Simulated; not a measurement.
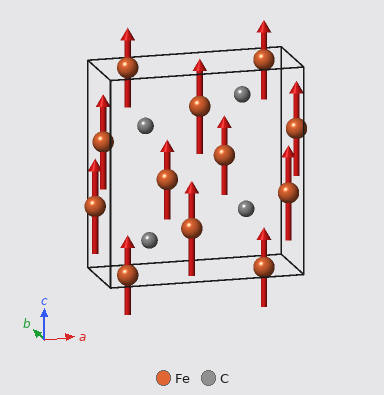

This spheres-only model is shown slightly off an axis. Atoms at the boundary of the simulation cell (the box) are drawn once for each face, edge or corner they touch. Arrows are the site magnetic moments above 0.25 μB (those induced on non-metal atoms are left out); longer means larger, and red and blue are up and down (without spin-orbit coupling the axis itself is arbitrary).

This is the state reached for Fe$_{2}$C. Level of theory and settings: DFT PBE, scalar-relativistic, plane waves, PAW, plane-wave cutoff 420 eV, Brillouin-zone sampling on a 6×14×6 mesh, Gaussian smearing of 0.1 eV, collinear spins.

### Read the magnetic state from the picture.

Ferromagnetic (within this cell). Site moments: 8 Fe +1.0 to +1.7 μB. The net spin moment of the whole cell is 10.7 μB.

The cell started as a structure listed in the Materials Project. It is drawn as it came out of a relaxation with DFT PBE, scalar-relativistic, plane waves, PAW.

Time and hardware: the PBE cell relaxation behind this (12 atoms in its input) took 5.4 min of wall time on 4 threads of Intel Xeon 6975P-C (Granite Rapids), with a peak memory of 2.1 GiB. The host was shared with other jobs. The program was a development build.
